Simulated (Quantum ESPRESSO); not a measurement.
# TiO: 7 runs along one coordinate

System: TiO (P-6m2, 2 atoms in the cell).
Method: Kohn-Sham DFT of a periodic cell, PBEsol, PseudoDojo 0.4.1 SR PBEsol standard, no spin polarisation (Quantum ESPRESSO 7.5).

The 7 runs differ only in the geometry, by an even scaling of the cell at fixed fractional positions. The structure derives from an entry of the Crystallography Open Database.

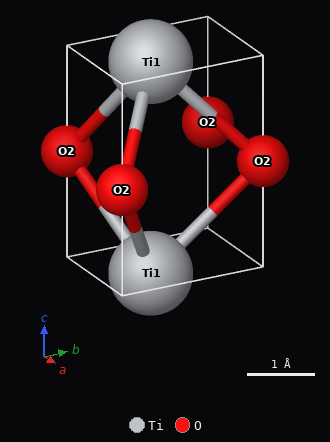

Figure 1. The structure of run 4 (ball-and-stick view of the cell of the calculation, seen slightly off an axis; atoms are numbered from 1 in the order of the input).

## Input of run 4
```
&CONTROL
  calculation = 'scf'
  prefix = 'pwscf'
  outdir = './tmp'
  pseudo_dir = './pseudo'
  tprnfor = .true.
  tstress = .true.
  disk_io = 'nowf'
/
&SYSTEM
  ibrav = 0
  nat = 2
  ntyp = 2
  ecutwfc = 84
  nbnd = 15
  occupations = 'smearing'
  smearing = 'fd'
  degauss = 0.00367493
/
&ELECTRONS
  conv_thr = 4d-10
  electron_maxstep = 120
  mixing_beta = 0.5
/
ATOMIC_SPECIES
Ti    47.8670 Ti.upf
O     15.9990 O.upf
CELL_PARAMETERS angstrom
   3.0310000000    0.0000000000    0.0000000000
  -1.5155000000    2.6249229989    0.0000000000
   0.0000000000    0.0000000000    3.2377000000
ATOMIC_POSITIONS crystal
Ti     0.6666666667    0.3333333333    0.0000000000
O      0.0000000000    0.0000000000    0.5000000000
K_POINTS automatic
10 10 8 0 0 0
```

Command:
```bash
OMP_NUM_THREADS=1 pw.x -in pw.in > pw.out
```

Lattice vectors (Å) and fractional positions of run 4:
```
   3.031000    0.000000    0.000000
  -1.515500    2.624923    0.000000
   0.000000    0.000000    3.237700
Ti  0.666667  0.333333  0.000000
O   0.000000  0.000000  0.500000
```

Run 5 differs from it as follows:
```diff
-   3.0310000000    0.0000000000    0.0000000000
-  -1.5155000000    2.6249229989    0.0000000000
-   0.0000000000    0.0000000000    3.2377000000
+   3.0510734327    0.0000000000    0.0000000000
+  -1.5255367163    2.6423071015    0.0000000000
+   0.0000000000    0.0000000000    3.2591423467
```

## Results, with one run withheld

```tsv
run	volume per atom (Å³)	free energy per atom, from the lowest run given (meV)	pressure (GPa)
1	12.107	0.00	−37.54
2	12.365	61.30	−38.76
3	12.622	124.40	−39.77
4	12.880	188.97	−40.60
5	13.137	?	?
6	13.395	321.46	−41.79
7	13.653	388.92	−42.18
```

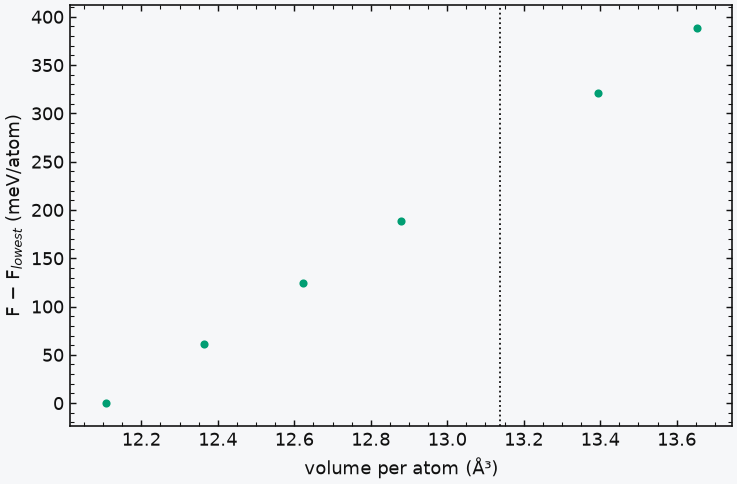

Figure 2. Free energy per atom of the runs given; the dotted line marks run 5.

Fit the runs given and predict run 5.

A cubic polynomial in V^(−2/3) (the Birch–Murnaghan form), fitted to the 6 runs given, misses them by at most 0.09 meV per atom. With x = V^(−2/3) − 0.18258 Å⁻², it reads F = 173.35 − 26552 x + 2.8599e+05 x² + 7.9991e+05 x³ (meV per atom). At run 5 it gives 254.65 meV per atom, and the run itself gives 254.73. The slope of the fit gives a pressure −dF/dV of −41.22 GPa there, and the run prints −41.26 GPa. The fit has no minimum inside this range.

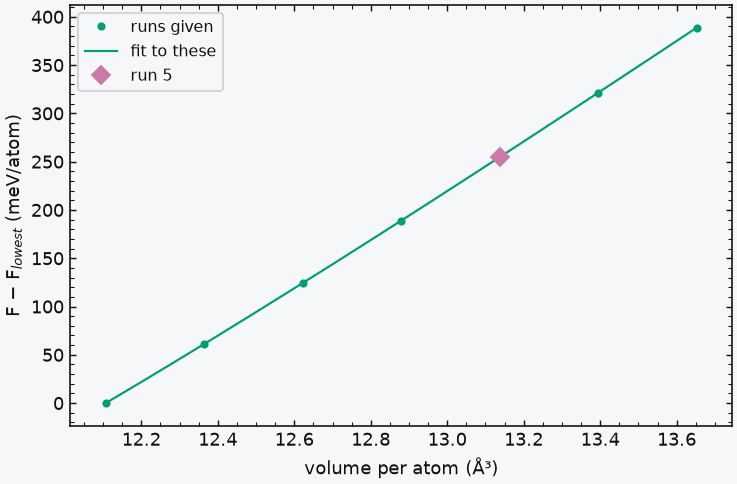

Figure 3. The fit and the withheld run.

## Some lines of the output (run 5)
```
[...]
     number of k points=    70  Fermi-Dirac smearing, width (Ry)=  0.0037
     total energy              =    -151.52025972 Ry
     total energy              =    -151.50499598 Ry
     total energy              =    -151.68970924 Ry
     total energy              =    -151.69179221 Ry
     total energy              =    -151.69202008 Ry
     total energy              =    -151.69202190 Ry
     total energy              =    -151.69202359 Ry
     total energy              =    -151.69202364 Ry
     the Fermi energy is    11.3921 ev
!    total energy              =    -151.69202364 Ry
     The total energy is F=E-TS. E is the sum of the following terms:
     Computing stress (Cartesian axis) and pressure
          total   stress  (Ry/bohr**3)                   (kbar)     P=     -412.63
```

Timing: 7 timed runs behind this (PBEsol single point; inputs of 2 atoms) took 21 to 39 s of wall time each (median 28 s), on one thread of Intel Xeon at 2.7 GHz. The hosts were shared, so the times are rough.
